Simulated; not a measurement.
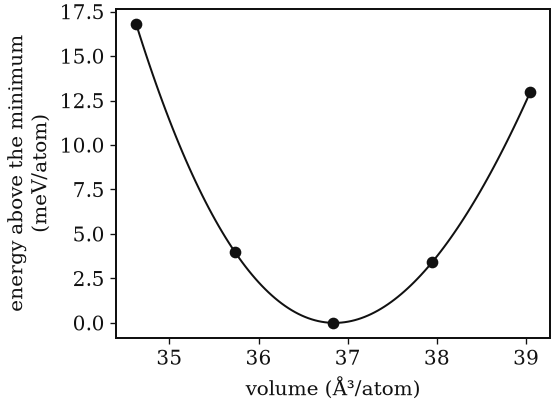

The picture above shows the energy above the minimum against volume for Sn, space group Fd-3m (No. 227).

Starting cell:
```
CELL_PARAMETERS angstrom
0.00000 3.32732 3.32732
3.32732 0.00000 3.32732
3.32732 3.32732 0.00000
ATOMIC_POSITIONS crystal
Sn 0.00000 0.00000 0.00000
Sn 0.25000 0.25000 0.25000
```

Calculation: third-order Birch-Murnaghan fit to density functional energies at scaled volumes of the given relaxed cell, shape and atoms relaxed at each volume (as far as symmetry leaves them free); energies count from the fitted minimum; plane waves with PAW datasets, Γ-centred k mesh. Level: PBE, no spin polarisation.

wave cutoff 420 eV; k mesh 12×12×12; occupations Gaussian; smearing width 0.1 eV.

From this curve and the settings, what does the calculation give for the pressure at the same points?

The pressure falls from 2.58 GPa at volume 34.627 Å³/atom to −1.80 GPa at 39.047 Å³/atom, and changes sign near 36.9 Å³/atom.

```
volume (Å³/atom)  pressure (GPa)
          34.627            2.58
          35.732            1.19
          36.837            0.02
          37.942           -0.97
          39.047           -1.80
```

Wall-clock times with 2 atoms in the input, where recorded: PBE single point (4 runs), 5.5 to 8.9 s each; PBE cell relaxation, 14 s. They ran on one thread of Arm Neoverse V1. The times give a sense of scale, and aren't a controlled comparison. The hosts were shared, and the program was a development build.
